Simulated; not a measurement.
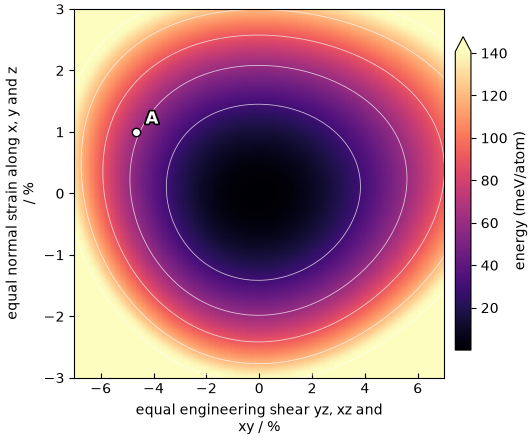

W (Im-3m, No. 229; 1 atom in the cell). 
- The energy is mapped over two homogeneous strains (x, y and z along the cube axes).
- The first coordinate is: equal engineering shear yz, xz and xy; the second: equal normal strain along x, y and z.
- Nothing is relaxed (symmetry fixes all fractional coordinates).
- Grid: 7 × 7 points.
- Points are written as (first, second).
- Energies: meV/atom, counted from the lowest grid point.
- Computed with an electronic-structure code, DFT LDA, scalar-relativistic, plane waves, PAW. Settings: cutoff 420 eV, k-mesh 20×20×20, gaussian smearing 0.15 eV, no spin polarisation.

In the figure: a smooth colour map with a few white contour lines, one colour for all values above the top of the scale, the point A. Between grid points the surface is interpolated.

Is A at rest? If not, where is it pushed?

Answer. A, at (−4.67 %, 1 %), is not a stationary point. The computed force is 23 meV/atom for each 1 % towards larger values of the first coordinate and 22 meV/atom for each 1 % towards smaller values of the second coordinate.

PAW datasets: the set soft_1.

The run behind this took 6.8 min of wall time on one thread of Arm Neoverse V1. Launch command: `dft run input.yaml --threads 1 --pin off --max-ram 2048MiB --backend cpu --events-out ev --progress --plain --runs-dir out`. The host was shared, so the time is rough. The program was a development build.
